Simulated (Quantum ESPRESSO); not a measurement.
Relaxation of cell and atoms of TiO (part 1 of 2)

System: TiO (P-6m2, 2 atoms in the cell).
Method: Kohn-Sham DFT of a periodic cell, PBEsol, DFT+U, GBRV 1.5 PBEsol, no spin polarisation (Quantum ESPRESSO 7.5).

The structure derives from an entry of the Crystallography Open Database.

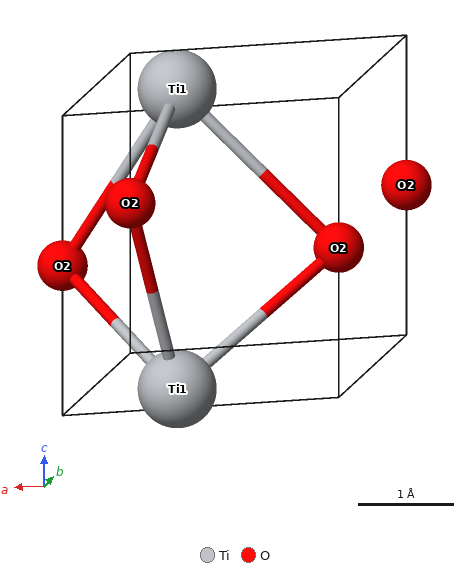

The input geometry (ball-and-stick view of the cell of the calculation, seen at an oblique angle; atoms are numbered from 1 in the order of the input). Near neighbours in the crystal (not all of them lie inside the picture): Ti has 6 O at 2.38 Å; O has 6 Ti at 2.38 Å.

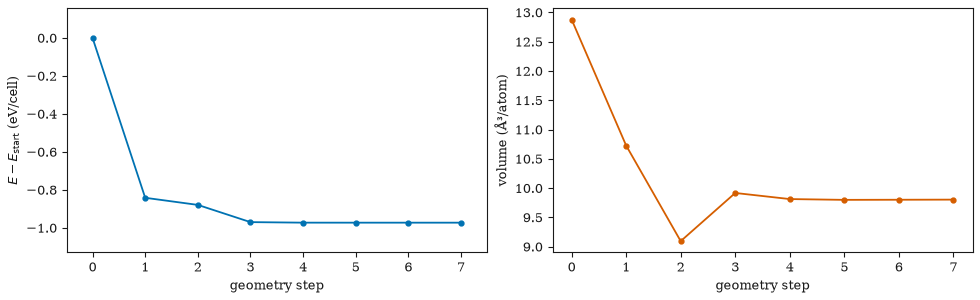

Progress of the relaxation, step by step (steps are counted from 0).

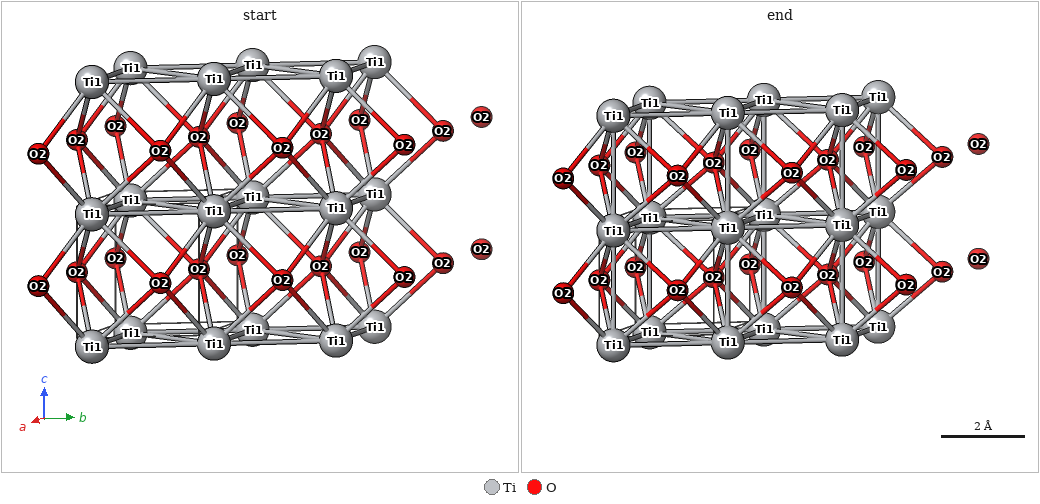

Before (left) and after (right) the relaxation, at one scale (ball-and-stick view of the cell of the calculation, repeated 2 × 3 × 2, seen slightly off an axis). After 7 geometry steps the energy has fallen by 0.972 eV per cell of the calculation. All forces vanish by symmetry, so only the cell relaxes. The atoms keep their places relative to the cell (all moves are under 0.005 Å). The volume changes by −23.9 %, with a = b 3.031 → 2.840 Å (−6.3 %), c 3.238 → 2.807 Å (−13.3 %). Among the contacts that change: Ti1–Ti1 3.238 → 2.807 Å, Ti1–O2 2.384 → 2.158 Å. Among the angles that change: Ti1–O2–Ti1 85.5° → 81.1°, Ti1–O2–Ti1 78.9° → 82.3°. The space group stays P-6m2 (No. 187). (Atoms are counted from 1 in the order of the input.)

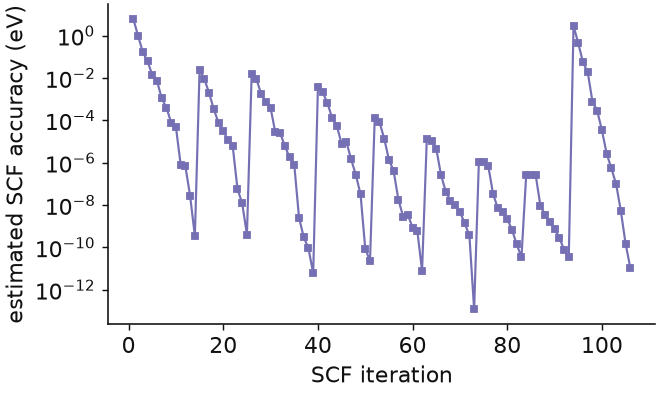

Convergence of the self-consistent field: estimated SCF accuracy against the iteration. The field takes 106 iterations in all.

These pictures come from the run below.

### Input
```
&CONTROL
  calculation = 'vc-relax'
  prefix = 'pwscf'
  outdir = './tmp'
  pseudo_dir = './pseudo'
  tprnfor = .true.
  tstress = .true.
  disk_io = 'low'
  nstep = 40
  forc_conv_thr = 0.0004
  etot_conv_thr = 1d-05
/
&SYSTEM
  ibrav = 0
  nat = 2
  ntyp = 2
  ecutwfc = 45
  ecutrho = 360
  nbnd = 18
  occupations = 'smearing'
  smearing = 'fd'
  degauss = 0.00367493
/
&ELECTRONS
  conv_thr = 4d-10
  electron_maxstep = 120
  mixing_beta = 0.3
/
&IONS
  ion_dynamics = 'bfgs'
/
&CELL
  cell_dynamics = 'bfgs'
  press = 0
  press_conv_thr = 0.3
/
ATOMIC_SPECIES
Ti    47.8670 ti_pbesol_v1.4.uspp.F.UPF
O     15.9990 o_pbesol_v1.2.uspp.F.UPF
CELL_PARAMETERS angstrom
   3.0310000000    0.0000000000    0.0000000000
  -1.5155000000    2.6249229989    0.0000000000
   0.0000000000    0.0000000000    3.2377000000
ATOMIC_POSITIONS angstrom
Ti     1.5155000002    0.8749743329    0.0000000000
O      0.0000000000    0.0000000000    1.6188500000
K_POINTS automatic
10 10 8 0 0 0
HUBBARD {ortho-atomic}
U Ti-3d 5.0
```

Run as:
```bash
OMP_NUM_THREADS=1 mpirun -n 2 pw.x -nk 2 -in pw.in > pw.out
```

### Output
```
This program is part of the open-source Quantum ESPRESSO suite
     for quantum simulation of materials; please cite
         "P. Giannozzi et al., J. Phys.:Condens. Matter 21 395502 (2009);
         "P. Giannozzi et al., J. Phys.:Condens. Matter 29 465901 (2017);
         "P. Giannozzi et al., J. Chem. Phys. 152 154105 (2020);
          URL
     in publications or presentations arising from this work. More details at

     Message from routine setup:
     using ibrav=0 with symmetry is DISCOURAGED, use correct ibrav instead

     K-points division:     npool     =       2
     Subspace diagonalization in iterative solution of the eigenvalue problem:
     a serial algorithm will be used

     G-vector sticks info
     --------------------
     sticks:   dense  smooth     PW     G-vecs:    dense   smooth      PW
     Sum         817     421    121                20065     7071    1251

     Using Slab Decomposition

     bravais-lattice index     =            0
     lattice parameter (alat)  =       5.7278  a.u.
     unit-cell volume          =     173.8344 (a.u.)^3
     number of atoms/cell      =            2
     number of atomic types    =            2
     number of electrons       =        18.00
     number of Kohn-Sham states=           18
     kinetic-energy cutoff     =      45.0000  Ry
     charge density cutoff     =     360.0000  Ry
     scf convergence threshold =      4.0E-10
     mixing beta               =       0.3000
     number of iterations used =            8  plain     mixing
     energy convergence thresh.=      1.0E-05
     force convergence thresh. =      4.0E-04
     press convergence thresh. =      3.0E-01
     Exchange-correlation= SLA  PW   PSX  PSC
                           (   1   4  10   8   0   0   0)
     nstep                     =           40

     Hubbard projectors: ortho-atomic
     Hubbard parameters of DFT+U (Dudarev formulation) in eV:
     U(Ti-3d) =  5.0000

     Internal variables: lda_plus_u =T, lda_plus_u_kind = 0

     Internal variables: orbital_resolved =F, hub_pot_fix =F, apply_U = F

     celldm(1)=   5.727760  celldm(2)=   0.000000  celldm(3)=   0.000000
     celldm(4)=   0.000000  celldm(5)=   0.000000  celldm(6)=   0.000000

     crystal axes: (cart. coord. in units of alat)
               a(1) = (   1.000000   0.000000   0.000000 )
               a(2) = (  -0.500000   0.866025   0.000000 )
               a(3) = (   0.000000   0.000000   1.068195 )

     reciprocal axes: (cart. coord. in units 2 pi/alat)
               b(1) = (  1.000000  0.577350 -0.000000 )
               b(2) = (  0.000000  1.154701  0.000000 )
               b(3) = (  0.000000 -0.000000  0.936158 )

     PseudoPot. # 1 for Ti read from file:
     ti_pbesol_v1.4.uspp.F.UPF
     Pseudo is Ultrasoft + core correction, Zval = 12.0
     Generated by new atomic code, or converted to UPF format
     Using radial grid of  851 points,  6 beta functions with:
                l(1) =   0
                l(2) =   0
                l(3) =   1
                l(4) =   1
                l(5) =   2
                l(6) =   2
     Q(r) pseudized with  6 coefficients,  rinner =    1.000   1.000   1.000
                                                       1.000   1.000

     PseudoPot. # 2 for O  read from file:
     o_pbesol_v1.2.uspp.F.UPF
     Pseudo is Ultrasoft + core correction, Zval =  6.0
     Generated by new atomic code, or converted to UPF format
     Using radial grid of  737 points,  5 beta functions with:
                l(1) =   0
                l(2) =   0
                l(3) =   1
                l(4) =   1
                l(5) =   2
     Q(r) pseudized with  8 coefficients,  rinner =    0.900   0.900   0.900
                                                       0.900   0.900

     atomic species   valence    mass     pseudopotential
     Ti               12.00    47.86700     Ti( 1.00)
     O                 6.00    15.99900     O ( 1.00)

     12 Sym. Ops. (no inversion) found

   Cartesian axes

     site n.     atom                  positions (alat units)
         1        Ti     tau(   1) = (   0.5000000   0.2886751   0.0000000  )
         2        O      tau(   2) = (   0.0000000   0.0000000   0.5340977  )

     number of k points=    70  Fermi-Dirac smearing, width (Ry)=  0.0037
                       cart. coord. in units 2pi/alat
        k(    1) = (   0.0000000   0.0000000   0.0000000), wk =   0.0025000
        k(    2) = (   0.0000000   0.0000000   0.1170198), wk =   0.0050000
        k(    3) = (   0.0000000   0.0000000   0.2340396), wk =   0.0050000
        k(    4) = (   0.0000000   0.0000000   0.3510594), wk =   0.0050000
        k(    5) = (   0.0000000   0.0000000  -0.4680792), wk =   0.0025000
        k(    6) = (   0.0000000   0.1154701   0.0000000), wk =   0.0150000
        k(    7) = (   0.0000000   0.1154701   0.1170198), wk =   0.0300000
        k(    8) = (   0.0000000   0.1154701   0.2340396), wk =   0.0300000
        k(    9) = (   0.0000000   0.1154701   0.3510594), wk =   0.0300000
        k(   10) = (   0.0000000   0.1154701  -0.4680792), wk =   0.0150000
        k(   11) = (   0.0000000   0.2309401   0.0000000), wk =   0.0150000
        k(   12) = (   0.0000000   0.2309401   0.1170198), wk =   0.0300000
        k(   13) = (   0.0000000   0.2309401   0.2340396), wk =   0.0300000
        k(   14) = (   0.0000000   0.2309401   0.3510594), wk =   0.0300000
        k(   15) = (   0.0000000   0.2309401  -0.4680792), wk =   0.0150000
        k(   16) = (   0.0000000   0.3464102   0.0000000), wk =   0.0150000
        k(   17) = (   0.0000000   0.3464102   0.1170198), wk =   0.0300000
        k(   18) = (   0.0000000   0.3464102   0.2340396), wk =   0.0300000
        k(   19) = (   0.0000000   0.3464102   0.3510594), wk =   0.0300000
        k(   20) = (   0.0000000   0.3464102  -0.4680792), wk =   0.0150000
        k(   21) = (   0.0000000   0.4618802   0.0000000), wk =   0.0150000
        k(   22) = (   0.0000000   0.4618802   0.1170198), wk =   0.0300000
        k(   23) = (   0.0000000   0.4618802   0.2340396), wk =   0.0300000
        k(   24) = (   0.0000000   0.4618802   0.3510594), wk =   0.0300000
        k(   25) = (   0.0000000   0.4618802  -0.4680792), wk =   0.0150000
        k(   26) = (   0.0000000  -0.5773503   0.0000000), wk =   0.0075000
        k(   27) = (   0.0000000  -0.5773503   0.1170198), wk =   0.0150000
        k(   28) = (   0.0000000  -0.5773503   0.2340396), wk =   0.0150000
        k(   29) = (   0.0000000  -0.5773503   0.3510594), wk =   0.0150000
        k(   30) = (   0.0000000  -0.5773503  -0.4680792), wk =   0.0075000
        k(   31) = (   0.1000000   0.1732051   0.0000000), wk =   0.0150000
        k(   32) = (   0.1000000   0.1732051   0.1170198), wk =   0.0300000
        k(   33) = (   0.1000000   0.1732051   0.2340396), wk =   0.0300000
        k(   34) = (   0.1000000   0.1732051   0.3510594), wk =   0.0300000
        k(   35) = (   0.1000000   0.1732051  -0.4680792), wk =   0.0150000
        k(   36) = (   0.1000000   0.2886751   0.0000000), wk =   0.0300000
        k(   37) = (   0.1000000   0.2886751   0.1170198), wk =   0.0600000
        k(   38) = (   0.1000000   0.2886751   0.2340396), wk =   0.0600000
        k(   39) = (   0.1000000   0.2886751   0.3510594), wk =   0.0600000
        k(   40) = (   0.1000000   0.2886751  -0.4680792), wk =   0.0300000
        k(   41) = (   0.1000000   0.4041452   0.0000000), wk =   0.0300000
        k(   42) = (   0.1000000   0.4041452   0.1170198), wk =   0.0600000
        k(   43) = (   0.1000000   0.4041452   0.2340396), wk =   0.0600000
        k(   44) = (   0.1000000   0.4041452   0.3510594), wk =   0.0600000
        k(   45) = (   0.1000000   0.4041452  -0.4680792), wk =   0.0300000
        k(   46) = (   0.1000000   0.5196152   0.0000000), wk =   0.0300000
        k(   47) = (   0.1000000   0.5196152   0.1170198), wk =   0.0600000
        k(   48) = (   0.1000000   0.5196152   0.2340396), wk =   0.0600000
        k(   49) = (   0.1000000   0.5196152   0.3510594), wk =   0.0600000
        k(   50) = (   0.1000000   0.5196152  -0.4680792), wk =   0.0300000
        k(   51) = (   0.2000000   0.3464102   0.0000000), wk =   0.0150000
        k(   52) = (   0.2000000   0.3464102   0.1170198), wk =   0.0300000
        k(   53) = (   0.2000000   0.3464102   0.2340396), wk =   0.0300000
        k(   54) = (   0.2000000   0.3464102   0.3510594), wk =   0.0300000
        k(   55) = (   0.2000000   0.3464102  -0.4680792), wk =   0.0150000
        k(   56) = (   0.2000000   0.4618802   0.0000000), wk =   0.0300000
        k(   57) = (   0.2000000   0.4618802   0.1170198), wk =   0.0600000
        k(   58) = (   0.2000000   0.4618802   0.2340396), wk =   0.0600000
        k(   59) = (   0.2000000   0.4618802   0.3510594), wk =   0.0600000
        k(   60) = (   0.2000000   0.4618802  -0.4680792), wk =   0.0300000
        k(   61) = (   0.2000000   0.5773503   0.0000000), wk =   0.0150000
        k(   62) = (   0.2000000   0.5773503   0.1170198), wk =   0.0300000
        k(   63) = (   0.2000000   0.5773503   0.2340396), wk =   0.0300000
        k(   64) = (   0.2000000   0.5773503   0.3510594), wk =   0.0300000
        k(   65) = (   0.2000000   0.5773503  -0.4680792), wk =   0.0150000
        k(   66) = (   0.3000000   0.5196152   0.0000000), wk =   0.0150000
        k(   67) = (   0.3000000   0.5196152   0.1170198), wk =   0.0300000
        k(   68) = (   0.3000000   0.5196152   0.2340396), wk =   0.0300000
        k(   69) = (   0.3000000   0.5196152   0.3510594), wk =   0.0300000
        k(   70) = (   0.3000000   0.5196152  -0.4680792), wk =   0.0150000

     Dense  grid:    20065 G-vectors     FFT dimensions: (  36,  36,  40)

     Smooth grid:     7071 G-vectors     FFT dimensions: (  25,  25,  27)

     Check: negative core charge=   -0.000013

     Initial potential from superposition of free atoms

     starting charge      17.0000, renormalised to      18.0000

     negative rho (up, down):  7.325E-04 0.000E+00

     STARTING HUBBARD OCCUPATIONS:

     =================== HUBBARD OCCUPATIONS ===================
     ------------------------ ATOM    1 ------------------------
     Tr[ns(  1)] =   1.00000
     eigenvalues:
       0.100  0.100  0.100  0.100  0.100
     eigenvectors (columns):
       1.000  0.000  0.000  0.000  0.000
       0.000  1.000  0.000  0.000  0.000
       0.000  0.000  1.000  0.000  0.000
       0.000  0.000  0.000  1.000  0.000
       0.000  0.000  0.000  0.000  1.000
     occupation matrix ns (before diag.):
       0.100  0.000  0.000  0.000  0.000
       0.000  0.100  0.000  0.000  0.000
       0.000  0.000  0.100  0.000  0.000
       0.000  0.000  0.000  0.100  0.000
       0.000  0.000  0.000  0.000  0.100

     Number of occupied Hubbard levels =    1.0000

     Atomic wfc used for Hubbard projectors are orthogonalized

     Starting wfcs are   14 randomized atomic wfcs +    4 random wfcs

     Self-consistent Calculation

     iteration #  1     ecut=    45.00 Ry     beta= 0.30
     Davidson diagonalization with overlap
     ethr =  1.00E-02,  avg # of iterations =  4.5

     =================== HUBBARD OCCUPATIONS ===================
     ------------------------ ATOM    1 ------------------------
     Tr[ns(  1)] =   1.59774
     eigenvalues:
       0.070  0.070  0.200  0.230  0.230
     eigenvectors (columns):
       0.000  0.000 -1.000  0.000 -0.000
       0.292 -0.956  0.000  0.000  0.000
       0.956  0.292  0.000  0.000 -0.000
       0.000  0.000 -0.000  0.630  0.777
       0.000  0.000 -0.000 -0.777  0.630
     occupation matrix ns (before diag.):
       0.200 -0.000 -0.000 -0.000 -0.000
      -0.000  0.070 -0.000  0.000  0.000
      -0.000 -0.000  0.070 -0.000 -0.000
      -0.000  0.000 -0.000  0.230  0.000
      -0.000  0.000 -0.000  0.000  0.230

     Number of occupied Hubbard levels =    1.5977

     negative rho (up, down):  7.981E-04 0.000E+00

     total energy              =    -151.13301594 Ry
     estimated scf accuracy    <       0.45622374 Ry

     iteration #  2     ecut=    45.00 Ry     beta= 0.30
     Davidson diagonalization with overlap
     ethr =  2.53E-03,  avg # of iterations =  1.9

     negative rho (up, down):  7.089E-04 0.000E+00

     total energy              =    -151.20051151 Ry
     estimated scf accuracy    <       0.07264268 Ry

     iteration #  3     ecut=    45.00 Ry     beta= 0.30
     Davidson diagonalization with overlap
     ethr =  4.04E-04,  avg # of iterations =  1.9

     negative rho (up, down):  6.632E-04 0.000E+00

     total energy              =    -151.21029951 Ry
     estimated scf accuracy    <       0.01214730 Ry

     iteration #  4     ecut=    45.00 Ry     beta= 0.30
     Davidson diagonalization with overlap
     ethr =  6.75E-05,  avg # of iterations =  1.7

     negative rho (up, down):  5.826E-04 0.000E+00

     total energy              =    -151.21440907 Ry
     estimated scf accuracy    <       0.00462565 Ry

     iteration #  5     ecut=    45.00 Ry     beta= 0.30
     Davidson diagonalization with overlap
     ethr =  2.57E-05,  avg # of iterations =  1.0

     negative rho (up, down):  5.415E-04 0.000E+00

     total energy              =    -151.21537537 Ry
     estimated scf accuracy    <       0.00104782 Ry

     iteration #  6     ecut=    45.00 Ry     beta= 0.30
     Davidson diagonalization with overlap
     ethr =  5.82E-06,  avg # of iterations =  1.2

     negative rho (up, down):  5.492E-04 0.000E+00

     total energy              =    -151.21597107 Ry
     estimated scf accuracy    <       0.00054144 Ry

     iteration #  7     ecut=    45.00 Ry     beta= 0.30
     Davidson diagonalization with overlap
     ethr =  3.01E-06,  avg # of iterations =  2.1

     negative rho (up, down):  5.527E-04 0.000E+00

     total energy              =    -151.21614652 Ry
     estimated scf accuracy    <       0.00007963 Ry

     iteration #  8     ecut=    45.00 Ry     beta= 0.30
     Davidson diagonalization with overlap
     ethr =  4.42E-07,  avg # of iterations =  2.2

     negative rho (up, down):  5.523E-04 0.000E+00

     total energy              =    -151.21639988 Ry
     estimated scf accuracy    <       0.00002906 Ry

     iteration #  9     ecut=    45.00 Ry     beta= 0.30
     Davidson diagonalization with overlap
     ethr =  1.61E-07,  avg # of iterations =  2.0

     negative rho (up, down):  5.516E-04 0.000E+00

     total energy              =    -151.21643004 Ry
     estimated scf accuracy    <       0.00000570 Ry

     iteration # 10     ecut=    45.00 Ry     beta= 0.30
     Davidson diagonalization with overlap
     ethr =  3.16E-08,  avg # of iterations =  2.0

     negative rho (up, down):  5.518E-04 0.000E+00

     total energy              =    -151.21644767 Ry
     estimated scf accuracy    <       0.00000358 Ry

[... 86 further cycles ...]
     iteration #  4     ecut=    45.00 Ry     beta= 0.30
     Davidson diagonalization with overlap
     ethr =  2.23E-05,  avg # of iterations =  1.4

     negative rho (up, down):  4.714E-04 0.000E+00

     total energy              =    -151.28735381 Ry
     estimated scf accuracy    <       0.00140411 Ry

     iteration #  5     ecut=    45.00 Ry     beta= 0.30
     Davidson diagonalization with overlap
     ethr =  7.80E-06,  avg # of iterations =  1.0

     negative rho (up, down):  4.704E-04 0.000E+00

     total energy              =    -151.28744190 Ry
     estimated scf accuracy    <       0.00005690 Ry

     iteration #  6     ecut=    45.00 Ry     beta= 0.30
     Davidson diagonalization with overlap
     ethr =  3.16E-07,  avg # of iterations =  1.6

     negative rho (up, down):  4.706E-04 0.000E+00

     total energy              =    -151.28745993 Ry
     estimated scf accuracy    <       0.00002153 Ry

     iteration #  7     ecut=    45.00 Ry     beta= 0.30
     Davidson diagonalization with overlap
     ethr =  1.20E-07,  avg # of iterations =  2.0

     negative rho (up, down):  4.709E-04 0.000E+00
```

Time and hardware: the PBEsol+U cell relaxation behind this (2 atoms in its input) needed 3.5 min on 2 MPI ranks of Intel Xeon at 2.5 GHz (Skylake/Cascade Lake). The host was shared with other jobs, which can slow a run.
